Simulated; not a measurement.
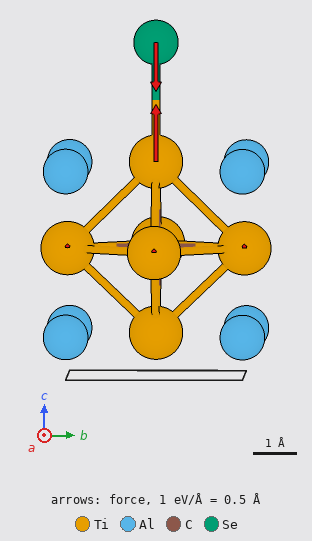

Starting geometry of a slab of composition Ti$_{4}$Al$_{2}$CSe (cut from the Pm-3m phase) with the computed forces as red arrows. Style: ball-and-stick. Shown: the cell of the calculation, outlined in the plane, without the vacuum, from a free direction.

Case: Se put at a top Ti site. The slab is the (1 0 0) face of Ti3AlC with Se on it. 2 atoms are held fixed.

Computed with DFT PBEsol, scalar-relativistic, plane waves, PAW.

The input:
```yaml
crystal:
  lattice:
    - [4.140835056, 0.0, 0.0]
    - [0.0, 4.140835056, 0.0]
    - [0.0, 0.0, 23.140835056]
  atoms:
    - { symbol: Ti, position: [0.5, 0.5, 0.3673160446] }
    - { symbol: Al, position: [0.0, 0.0, 0.3673160446] }
    - { symbol: Ti, position: [0.5, 0.0, 0.4529165295] }
    - { symbol: Ti, position: [0.0, 0.5, 0.4529165295] }
    - { symbol: C, position: [0.5, 0.5, 0.4539212228] }
    - { symbol: Ti, position: [0.5, 0.5, 0.5405593365] }
    - { symbol: Al, position: [0.0, 0.0, 0.535432161] }
    - { symbol: Se, position: [0.5, 0.5, 0.661557563] }
basis:
  ecutwfc: 420
kpoints:
  mp_grid: { grid: [7, 7, 1] }
hamiltonian:
  xc: pbesol
scf:
  occupations: { method: gaussian, width: 0.1 }
output:
  forces: true
  eigenvalues: true
  write_density: true
  write_potential: true
  elf: true
  volumetric_format: npy
relax:
  adjacent_minimum: "off"
  f_tol: 0.03
  max_steps: 70
  constraints: [{ sites: [0, 1] }]
efield:
  axis: 3
  dipole_correction: true
  ramp_width: 0.04
```

Command:
```bash
dft run input.yaml --threads 1 --pin off --max-ram 2560MiB --backend cpu --events-out ev --progress --plain --runs-dir out
```

Q: Is this structure relaxed? If not, where do the atoms go?

A: It isn't relaxed: the largest force vector, on Ti6, is 2.73 eV/Å. The final displacements follow the starting forces only in part (cosine between the two patterns 0.80). After 5 accepted moves (6 points after the start) the energy has fallen by 1.074 eV per cell of the calculation. Largest force component left free by the constraints: 2.7 eV/Å at the start, 0.013 eV/Å at the end. The line search rejected the trial step at point 4 of the run, counted from 0. The largest move is that of Se8, 0.41 Å along the normal (−c). Largest moves by element: Se 0.41 Å, Al 0.15 Å, Ti 0.13 Å, C 0.01 Å. The lattice vectors keep their values. Some distances before and after: Ti6–Se8 2.800 → 2.256 Å, C5–Ti6 2.005 → 2.129 Å, Ti1–Ti3 2.865 → 2.927 Å, Ti3–Ti6 2.898 → 2.928 Å. Among the angles between lasting bonds that change: Ti3–Ti1–Ti3 92.5° → 90.0°, Ti1–C5–Ti3 89.4° → 91.6°, Ti3–C5–Ti6 90.6° → 88.4°. The run took 2 min on 1 thread of Intel(R) Xeon(R) Platinum 8375C CPU @ 2.90GHz (Ice Lake), on a shared host, peak memory 0.67 GiB.

Limits of the set-up: the periodic images lie only 4.1 Å apart, so the values are limited by the cell's size.
